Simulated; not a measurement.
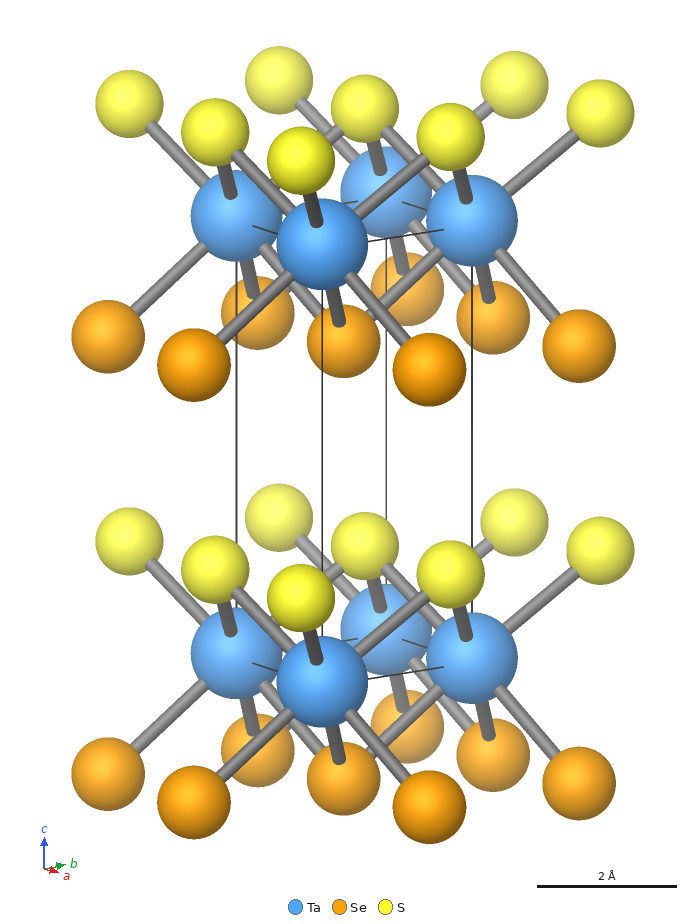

We look at a ball-and-stick model of the crystal slightly off an axis. The lines enclose the conventional unit cell; boundary atoms appear with their images. The first bonded neighbours in the surrounding cells are also shown. Cell: a = 3.44 Å, b = 3.44 Å, c = 6.37 Å, α = 90.00°, β = 90.00°, γ = 120.00°.

The structure comes from a structure listed in the Materials Project. Earlier steps of the study, as a rule a relaxation of our own, may have changed the cell and positions, so they can lie some per cent off the listed ones. An electronic-structure calculation with the program was run on it.

**Describe the arrangement of the atoms.**

The structure is one of TaSeS. It is primitive hexagonal, space group P3m1 (No. 156). Content of the cell: 1 Ta, 1 Se, 1 S (Z = 1). The neighbours of Ta are three Se and three S in a distorted octahedral arrangement (about 2.6 Å to Se, 2.5 Å to S). Se is linked to three Ta in a trigonal pyramidal arrangement at about 2.6 Å. S sits among three Ta in a trigonal pyramidal arrangement at about 2.5 Å. Not all metal-metal contacts are counted. The bonds build TaSeS layers parallel to (001).

The numbers come from an electronic-structure code, DFT r2SCAN, scalar-relativistic, plane waves, PAW, using wavefunction cutoff 500 eV, k-grid 12×12×8, Gaussian smearing of 0.1 eV, no spin polarisation.

**What is the electronic character?**

A metal: bands cross the Fermi level.

**What charge does Bader's analysis assign to each element?**

Ta +1.85 e; Se -0.83 e; S -1.02 e.

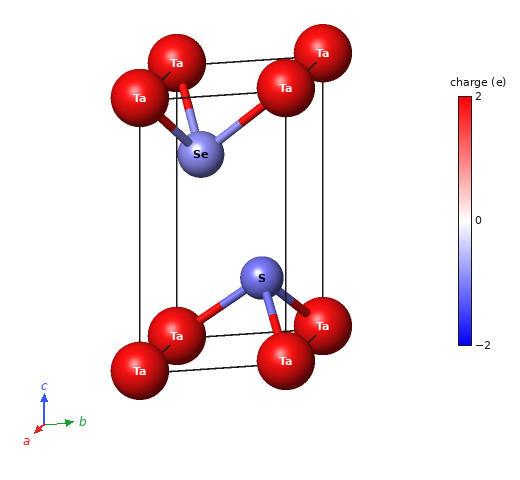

The atoms coloured by those charges. The run's cell of 3 atoms is drawn.

**Is this an equilibrium geometry for the method given?**

Yes. All forces vanish to within 0.01 eV/Å. The pressure is 0.0 GPa, close to zero.

Run time: the r2SCAN single point behind this (3 atoms in its input) needed 3.1 min on one thread of Arm Neoverse V2, with a peak memory of 0.8 GiB. The command was `dft run input.yaml --threads 1 --pin off --max-ram 2560MiB --backend cpu --events-out ev --progress --plain --runs-dir out`. The host was shared, so the time is rough. The program was a development build.
